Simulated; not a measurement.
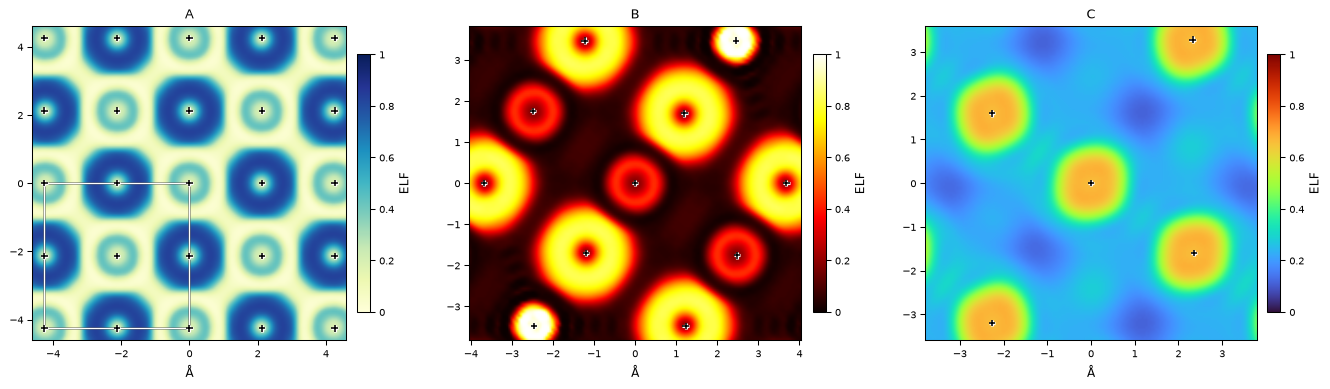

The ELF of 3 systems, each on a plane through atoms (crosses mark nuclei in the plane).

All numbers below come from DFT PBE, scalar-relativistic, plane waves, PAW.

System 1: MgO, the (001) plane of the conventional cell. Space group Fm-3m; a cell that goes back to a database of computed crystals (as listed there, or changed since), not necessarily the ambient phase.

```yaml
crystal:
  lattice:
    - [4.25359, 0.00000, 0.00000]
    - [0.00000, 4.25359, 0.00000]
    - [0.00000, 0.00000, 4.25359]
  atoms:
    - { symbol: Mg, position: [0.00000, 0.00000, 0.00000] }
    - { symbol: Mg, position: [0.50000, 0.50000, 0.00000] }
    - { symbol: Mg, position: [0.50000, 0.00000, 0.50000] }
    - { symbol: Mg, position: [0.00000, 0.50000, 0.50000] }
    - { symbol: O, position: [0.50000, 0.00000, 0.00000] }
    - { symbol: O, position: [0.00000, 0.50000, 0.00000] }
    - { symbol: O, position: [0.00000, 0.00000, 0.50000] }
    - { symbol: O, position: [0.50000, 0.50000, 0.50000] }
```

System 2: LiMg15O16 (cell with a defect), the (010) plane of the calculation cell. Spin-polarised.

```
CELL_PARAMETERS angstrom
4.25359 -4.25359 4.25359
-4.25359 -4.25359 -4.25359
4.25359 4.25359 -4.25359
ATOMIC_POSITIONS crystal
Li 0.25013 0.24996 0.50043
Mg 0.49758 0.25007 0.25319
Mg 0.49759 0.00276 0.50051
Mg 0.75029 0.25008 0.00052
Mg 0.75564 0.00276 0.25319
Mg 0.75029 0.75009 0.50050
Mg 0.00297 0.25008 0.74782
Mg 0.00296 0.00275 0.00587
Mg 0.00296 0.75544 0.25319
Mg 0.00296 0.49739 0.50051
Mg 0.25028 0.00277 0.74781
Mg 0.25027 0.75008 0.00051
Mg 0.25028 0.49740 0.25319
Mg 0.49758 0.74470 0.74782
Mg 0.49758 0.49738 0.99512
Mg 0.74489 0.49737 0.74782
O 0.50571 0.25008 0.75594
O 0.75027 0.25007 0.50051
O 0.75028 0.00008 0.75051
O 0.99487 0.25008 0.24510
O 0.99486 0.99465 0.50051
O 0.00029 0.75008 0.75052
O 0.25027 0.25008 0.00050
O 0.25027 0.99466 0.24509
O 0.25028 0.75008 0.50050
O 0.25028 0.50551 0.75593
O 0.50028 0.00009 0.00052
O 0.50026 0.75007 0.25050
O 0.50571 0.50552 0.50051
O 0.75027 0.75007 0.00050
O 0.75028 0.50008 0.25050
O 0.00028 0.50008 0.00051
```

System 3: Pt (cell with a defect), the (010) plane of the calculation cell. 

```
Pt
1.0
     3.97023   -3.97023    3.97023
    -3.97023   -3.97023   -3.97023
     3.97023    3.97023   -3.97023
Pt
15
Direct
  0.74654 0.75000 0.50346
  0.74654 0.50346 0.75000
  0.00000 0.75000 0.25000
  0.00692 0.50346 0.50346
  0.00000 0.25000 0.75000
  0.25346 0.75000 0.99654
  0.25346 0.50346 0.25692
  0.25346 0.25692 0.50346
  0.25346 0.99654 0.75000
  0.50000 0.50346 0.99654
  0.50000 0.25000 0.25000
  0.50000 0.99654 0.50346
  0.74654 0.24308 0.99654
  0.74654 0.99654 0.24308
  0.99308 0.99654 0.99654
```

Match each panel to its system.

Panel A is system 1, MgO: the plane holds Mg and O. Mg–O (2.13 Å): the ELF peaks at about 0.85 in the valence shell of O, 0.6 Å from its nucleus, and is about 0.35 at the midpoint; an ionic contact with no shared pair. Panel B is system 2, LiMg15O16: the plane holds Li, Mg and O. Mg–O (2.08 Å): the ELF peaks at about 0.85 in the valence shell of O, 0.6 Å from its nucleus, and is about 0.35 at the midpoint. Panel C is system 3, Pt: the plane holds Pt. Pt–Pt (2.77 Å): the ELF is about 0.30 at the midpoint: no localised pair shows between them.

Wall-clock times: PBE cell relaxation (2 atoms), 8.4 s; PBE relaxation (2 runs, 15 to 32 atoms), 58 s to 4.3 min each. They ran on 4 threads of AMD EPYC (Zen 3). Launch command: `dft run input.yaml --threads 4 --pin off --max-ram 8192MiB --backend cpu --events-out ev --progress --plain --runs-dir out`. Each time covers all that its run computed. The hosts were shared with other jobs. The program was a development build.
